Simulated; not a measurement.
Run report: Ba4Sb2O, single-point calculation

Ba4Sb2O (I4/mmm, 7 atoms in the cell), computed with DFT PBE+D3(BJ), scalar-relativistic, plane waves, PAW, no spin polarisation.

The structure derives from an entry of the Crystallography Open Database. Figures and captions count atoms from 1; the log counts them from 0 in places.

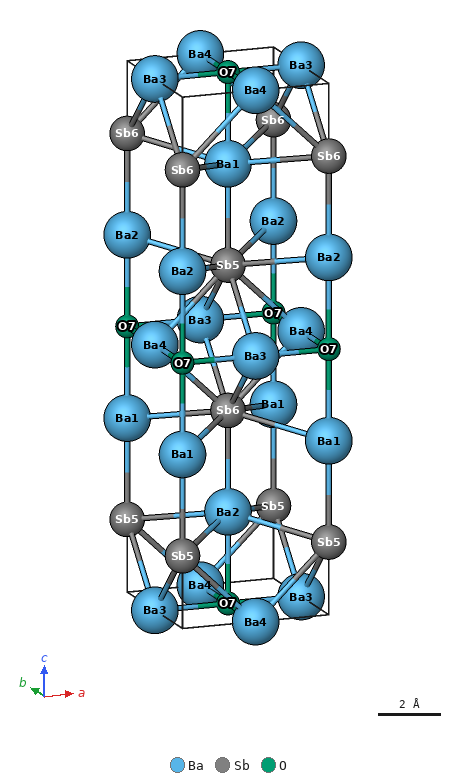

The input geometry (ball-and-stick view of the cell 2 times as large as that of the calculation, set on its symmetry axes, seen slightly off an axis; atoms are numbered from 1 in the order of the input). An atom can appear more than once, as a periodic image.

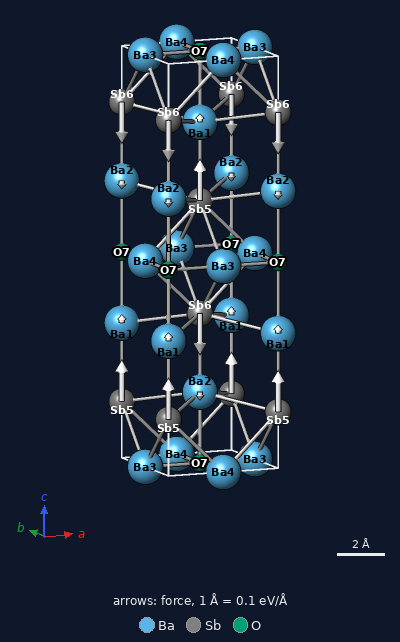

Forces on the atoms as white arrows (ball-and-stick view of the cell 2 times as large as that of the calculation, set on its symmetry axes, seen slightly off an axis; atoms are numbered from 1 in the order of the input). The largest act on Sb5, Sb6 (0.18 eV/Å). The geometry is not a stationary point of this energy.

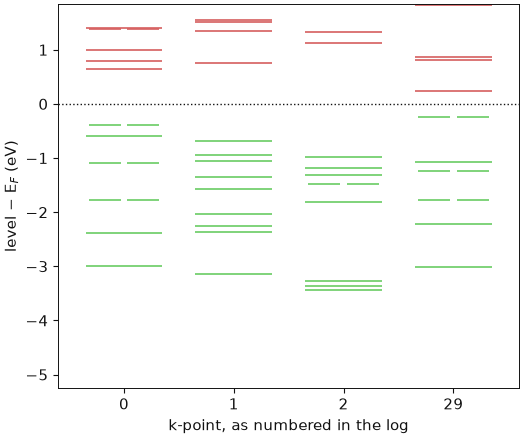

Kohn–Sham levels near the Fermi level (dotted) at the few k-points that the log prints; levels within 0.02 eV of each other stand side by side. Among these points the highest filled and lowest empty levels are 0.48 eV apart, which is the gap on the mesh.

The input that produced these results follows, with the program's output.

**Input file**
```yaml
crystal:
  lattice:
    - [-2.558, 2.558, 8.973]
    - [2.558, -2.558, 8.973]
    - [2.558, 2.558, -8.973]
  atoms:
    - { symbol: Ba, position: [0.32751, 0.32751, 0.0] }
    - { symbol: Ba, position: [0.67249, 0.67249, 0.0] }
    - { symbol: Ba, position: [0.5, 0.0, 0.5] }
    - { symbol: Ba, position: [0.0, 0.5, 0.5] }
    - { symbol: Sb, position: [0.1368, 0.1368, 0.0] }
    - { symbol: Sb, position: [0.8632, 0.8632, 0.0] }
    - { symbol: O, position: [0.5, 0.5, 0.0] }
basis:
  ecutwfc: 420
kpoints:
  mp_grid: { grid: [6, 6, 6] }
hamiltonian:
  xc: pbe
  dispersion: d3bj
scf:
  occupations: { method: gaussian, width: 0.1 }
output:
  forces: true
  stress: true
  eigenvalues: true
```

Launch command:
```bash
dft run input.yaml --threads 2 --pin off --max-ram 5120MiB --backend cpu --events-out ev --progress --plain --runs-dir out
```

**Log**
```
basis.fft_grid_basis auto: the FFT boxes are laid along the combinations [[1, 0, 1], [0, 1, 1], [0, 0, 1]] of the cell's own vectors, 5.116, 5.116 and 9.675 Å long. The dense box has 36×36×72 points. Along the cell's own vectors, as sized, it would have 72×72×72, 4.00 times as many. Of the 16 symmetry operations that the crystal satisfies within crystal.symmetry.tolerance (time reversal apart; of a slab, those that keep its plane) the dense box along the cell's own vectors carries 16, and the one as laid loses 12 of those. basis.fft_grid_basis: typed keeps the cell's own vectors: state it where this run's energies or levels are differenced outside the engine with another run's, or held beside a run that keeps those vectors.
Engine: dft, x86_64-unknown-linux-gnu
Pseudopotentials: kind: paw
Pseudopotential: Ba, paw, valence charge 10, recommended cutoff 420 eV (normal), Ba.paw
Pseudopotential: Sb, paw, valence charge 15, recommended cutoff 420 eV (normal), Sb.paw
Pseudopotential: O, paw, valence charge 6, recommended cutoff 420 eV (normal), O.paw
Functional definition: PBE
  parameter kappa = 0.804
  parameter beta = 0.06672455060314922
  exchange = pbe_x(kappa = kappa, mu = beta*pi^2/3)
  correlation = pbe_c(beta = beta)
Crystal: 7 atoms, lattice volume = 234.854 Å³
Basis set: ecut = 420 eV, 4597 PW (Γ), FFT grids on a1+a3, a2+a3, a3, exchange–correlation on 72×72×144 points (8 copies of the dense FFT grid, shifted against one another)
Bands: 46, of which v1, the nominal top of the filled ones, is band 38 counted from 1 (37 counted from 0)
Symmetry: 16 space group operations
Space group: I4/mmm (ITA 139), of the structure as read, at distance tolerance 6.2e-5 Å
k-points: 30 of 216
Non-local potential: Ba, projectors of the file, l = 0: 3, l = 1: 2, l = 2: 2, l = 3: 2
Non-local potential: Sb, projectors of the file, l = 0: 2, l = 1: 2, l = 2: 2, l = 3: 2
Non-local potential: O, projectors of the file, l = 0: 2, l = 1: 2, l = 2: 1
PAW form: soft (Blöchl's): semilocal exchange-correlation on the pseudo side does not see the compensation charge
PAW one-centre angular grid: Ba, 194 points (default); XC on 64 Gauss nodes
PAW one-centre angular grid: Sb, 590 points (default); XC on 64 Gauss nodes
PAW one-centre angular grid: O, 110 points (default); XC on 64 Gauss nodes
Initial density: superposition of atomic densities (neutral atoms: chi_scale 0, normalization atom), corrected by the library's trained network
Initial wavefunctions: pseudopotential atomic-orbital guess
Functional: x = pbe(κ = 0.804, μ = 0.2195149727645171), c = pbe(β = 0.06672455060314922)
SCF iter   1: F=—  HF=-37344.764224 eV  |F-HF|=—  |Δ(HF+E_count)|=         —  Δρ=9.98e-4  dr2=2.24e-3  ethr=1.77e-3  ⟨swp⟩=11.2  Hψ=7566  notcnv=0  defer=1
preconditioner: auto → Resta (q_TF=auto, 2.261 Å⁻¹)  ε∞=3.5  [insulator: Δε(μ)=0.482 eV  Ē_g=10.432 eV  σ=0.100 eV  W_gap=1.00  n_scr=50 (ndim 8)  ℏωp=16.4 eV  f_vac=0.005  D(μ)=0.00/eV (n_scr^D=0)  ε∞_Penn≈3.5]
SCF iter   2: F=—  HF=-37344.764302 eV  |F-HF|=—  |Δ(HF+E_count)|=   7.77e-5  Δρ=6.16e-4  dr2=6.74e-4  ethr=2.95e-6  ⟨swp⟩=2.4  Hψ=2776  notcnv=0
SCF iter   3: F=—  HF=-37344.764598 eV  |F-HF|=—  |Δ(HF+E_count)|=   2.97e-4  Δρ=2.66e-4  dr2=1.41e-4  ethr=8.87e-7  ⟨swp⟩=2.0  Hψ=2367  notcnv=0
automatic band count: iteration 3 solves 45 bands in place of 46: the levels show a gap, and the empty bands left out lie too high to hold charge; the band table lists the bands solved (type scf.n_extra_bands for more)
SCF iter   4: F=—  HF=-37344.764757 eV  |F-HF|=—  |Δ(HF+E_count)|=   1.59e-4  Δρ=9.23e-5  dr2=2.40e-5  ethr=1.86e-7  ⟨swp⟩=2.0  Hψ=2001  notcnv=0
SCF iter   5: F=—  HF=-37344.764847 eV  |F-HF|=—  |Δ(HF+E_count)|=   8.95e-5  Δρ=7.70e-5  dr2=1.37e-5  ethr=3.16e-8  ⟨swp⟩=2.0  Hψ=2027  notcnv=0
SCF iter   6: F=—  HF=-37344.764845 eV  |F-HF|=—  |Δ(HF+E_count)|=   1.46e-6  Δρ=1.83e-5  dr2=1.12e-6  ethr=1.80e-8  ⟨swp⟩=2.0  Hψ=1899  notcnv=0
SCF iter   7: F=-37344.764846 eV  HF=-37344.764846 eV  |F-HF|=5.80e-8  |Δ(HF+E_count)|=   2.21e-7  Δρ=4.46e-6  dr2=7.90e-8  ethr=1.32e-10  ⟨swp⟩=8.8  Hψ=7905  notcnv=0
SCF 1 converged in 7 iterations: F = -37344.764846 eV  dr2 = 7.90e-8
  greatest PAW one-centre occupation: 0.995 electrons in one spin orbital (limit 2), on the Sb atom at site 5 (counted from 0), in its partial waves of l = 2
SCF converged after 7 iterations
Free energy (F): -37344.764846 eV
Harris-Foulkes:  -37344.764846 eV  (|F-HF|=5.80e-8)
Internal energy: -37344.764843 eV  (E = F + TS)
E sigma→0 (E₀):  -37344.764844 eV
Entropy (-TS):   -0.000003 eV (-0.000 meV/atom)
Fermi energy:    9.054952 eV
--- Per-component energies (eV) ---
  E_band       = -498.804777
  E_kinetic    = 1273.948842
  E_local      = -5303.621229  (includes V_loc(G=0)·N_el)
  E_nonlocal   = 1003.358337
  E_hartree    = 2269.577657
  E_xc         = -1029.259595
  E_vxc        = -837.743208  (∫ρ·V_xc dr)
  E_paw        = -30215.524301  (= ΣΔE_a)
  E_vpaw       = -1173.913380  (= ΣTr[D̂ρ^β])
  E_aug_tail   = 0.002394  (compensation charges beyond the density's cutoff)
  E_ewald      = -5341.094941
  E_disp       = -2.152007  (pairwise vdW)
  E_smearing   = -0.000003  (= −TS)
  E_closure    = 0.000000  (closes the sum)
  Σ components = -37344.764846   (vs F -37344.764846, Δ=0.00e0)
--- Forces (eV/Å), atoms counted from 1 ---
  atom   1  Ba     0.00000000     0.00000000     0.03836735
  atom   2  Ba     0.00000000     0.00000000    -0.03836735
  atom   3  Ba     0.00000000    -0.00000000    -0.00000000
  atom   4  Ba     0.00000000     0.00000000    -0.00000000
  atom   5  Sb     0.00000000     0.00000000     0.18449804
  atom   6  Sb     0.00000000     0.00000000    -0.18449804
  atom   7  O      0.00000000     0.00000000     0.00000000
  max |Σ_I F_I| component: 1.11e-16 eV/Å
--- Stress (GPa, compression-positive) ---
        2.713428      -0.000000       0.000000
       -0.000000       2.713428       0.000000
        0.000000      -0.000000       1.971785
  P = ⅓ Tr σ = 2.4662 GPa (24.662 kbar)
--- Band table (eV; the first three rows and the last of 30) ---
  k-point 0: bands = ["-19.0561", "-19.0335", "-18.5609", "-18.4856", "-18.4856", "-18.4855", "-18.4803", "-18.4765", "-18.4765", "-18.4764", "-18.4764", "-18.4723", "-18.4697", "-18.1891", "-8.2509", "-4.5963", "-4.5645", "-4.5645", "-4.3344", "-4.2921", "-4.2921", "-4.1243", "-4.1243", "-3.7541", "-3.5319", "-3.1943", "-3.1943", "0.6781", "1.2298", "6.0593", "6.6675", "7.2778", "7.2778", "7.9688", "7.9688", "8.4630", "8.6615", "8.6615", "9.7093", "9.8399", "10.0504", "10.4315", "10.4315", "10.4567", "10.9489"]
  k-point 1: bands = ["-19.0508", "-19.0340", "-18.5291", "-18.4866", "-18.4855", "-18.4854", "-18.4800", "-18.4776", "-18.4765", "-18.4764", "-18.4763", "-18.4709", "-18.4571", "-18.2294", "-8.4914", "-4.5897", "-4.4479", "-4.3378", "-4.3188", "-4.3188", "-4.2382", "-4.1520", "-4.0382", "-3.7448", "-3.5623", "-3.3397", "-3.1326", "0.9130", "1.2356", "5.9076", "6.6946", "6.7968", "7.0178", "7.4748", "7.6959", "8.0018", "8.1041", "8.3612", "9.8107", "10.4016", "10.5683", "10.6112", "11.0587", "11.0744", "11.6422"]
  k-point 2: bands = ["-19.0427", "-19.0370", "-18.5022", "-18.4923", "-18.4838", "-18.4835", "-18.4796", "-18.4791", "-18.4766", "-18.4764", "-18.4749", "-18.4725", "-18.3862", "-18.3051", "-8.9129", "-4.5628", "-4.5031", "-4.4286", "-4.3655", "-4.2437", "-4.2333", "-4.2285", "-3.6802", "-3.6198", "-3.3752", "-3.0813", "-2.9966", "1.0751", "1.2004", "5.6115", "5.6891", "5.7865", "7.2481", "7.5681", "7.5762", "7.7502", "7.8660", "8.0774", "10.1887", "10.3828", "11.0090", "11.2941", "11.9265", "12.1656", "12.2428"]
  k-point 29: bands = ["-19.0498", "-19.0396", "-18.5641", "-18.4856", "-18.4856", "-18.4856", "-18.4802", "-18.4767", "-18.4767", "-18.4762", "-18.4762", "-18.4761", "-18.4631", "-18.1891", "-8.2502", "-4.6087", "-4.5831", "-4.5831", "-4.2371", "-4.2081", "-4.2081", "-4.1889", "-4.1889", "-3.8672", "-3.5318", "-3.1952", "-3.1952", "0.8453", "1.1199", "6.0439", "6.8436", "7.2761", "7.2761", "7.8090", "7.8090", "7.9792", "8.8068", "8.8068", "9.2848", "9.8675", "9.9220", "10.8901", "11.2665", "11.2665", "11.4832"]
```

**Summary**

```csv
quantity,value
outcome,converged
space group (tolerance 0.01 Å),I4/mmm (139)
electrons treated,76
free energy,−37344.7648 eV
Fermi energy,9.055 eV
gap on the k-point mesh,0.48 eV
pressure,2.47 GPa
largest force (length of the vector),0.184 eV/Å
hardware,"2 threads of AMD EPYC (Zen 3), 189 GiB of memory available, shared host"
wall time,23 s (CPU time 39 s)
peak memory,0.67 GiB
```
